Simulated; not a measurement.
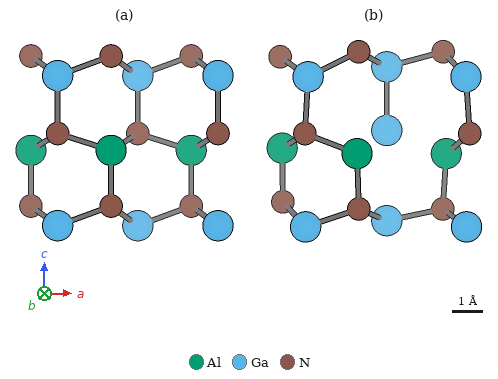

Left: perfect AlGaN2. Right: the same region with one point defect, after relaxing the atoms in a supercell of 36 sites. A ball-and-stick model of the atoms within 4.6 Å of one point, in a slice 4.2 Å thick across the line of sight, seen along the b axis.

These are results of an electronic-structure code, DFT PBE, scalar-relativistic, plane waves, PAW, not measurements. Set-up: plane-wave cutoff 420 eV; k-point mesh 2 × 2 × 2; occupations gaussian; smearing width 0.01 eV; mesh shifted by (0.5, 0.5, 0.5); no spin polarisation. The cell is small and the k-mesh coarse, so the numbers are rough. A uniform background neutralises the charged cell. The axes drawn are those of the host's conventional cell.

What kind of defect was made?

A nitrogen atom is replaced by gallium.

The charge state of the cell is −2.

How does the lattice respond?

In the host the N atom has 3 Al at 1.92 Å, 1 Ga at 1.98 Å; the Ga atom ends with 1 Ga at 2.18 Å, 3 Al at 2.19 Å. Of the host's atoms, a gallium atom moves furthest from its site, by 0.31 Å. The Ga atom itself moves about 0.11 Å from where it was put, the exact value depending on how a shift of the host is counted.

Wall times with 36 atoms in the input, where recorded: PBE single point, 8.2 s on 4 threads of Arm Neoverse V1; PBE relaxation, 42 s on 4 threads (processor not recorded). Each time covers all that its run computed. Some machines were shared, so the times are rough. The program was a development build.
